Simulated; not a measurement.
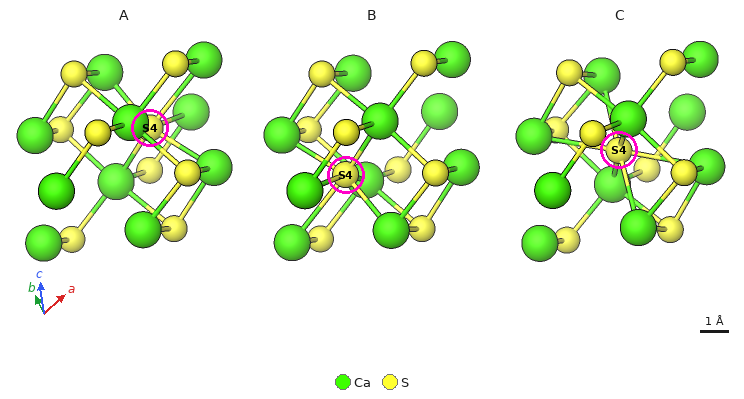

3 geometries from a converged minimum-energy path of a defect cell of composition Ca8S7 with an S vacancy (15 atoms in the cell), shuffled. A ball-and-stick model of the atoms within 5.0 Å of the middle of the path, seen from a free direction. The moving atom is ringed, with any periodic copies. Bonds to atoms that aren't drawn are left out.

All numbers below come from DFT, PAW plane waves, PBE. Set-up: plane-wave cutoff 420 eV; k-point mesh 2 × 2 × 2; Fermi-Dirac smearing 0.05 eV; 5 movable images; climbing image; force threshold 0.1 eV/Å; iteration limit 40.

Q: Which of them lies highest in energy?

A: C. In order along the path, whose images run from 0 to 6: A (image 1, +0.64 eV), C (image 3, +2.95 eV), B (image 5, +0.63 eV). It is a vacancy jump: a nearby atom moves into the empty site and leaves its own site empty. An S atom travels furthest, 3.98 Å from end to end, along −a, on a straight line. At the highest image its nearest neighbour (Ca) is 2.44 Å away, against 2.82 Å at the start, and the surrounding atoms stand up to 0.45 Å off the mean of their end positions.

Limits of the set-up: the k-point mesh may be coarse for a cell with partly filled bands; the periodic images lie only 8.0 Å apart, so the values are limited by the cell's size.

Cost: 2.2 min on 4 threads of Intel(R) Xeon(R) Platinum 8488C (Sapphire Rapids) (shared host), peak memory 1.8 GiB.
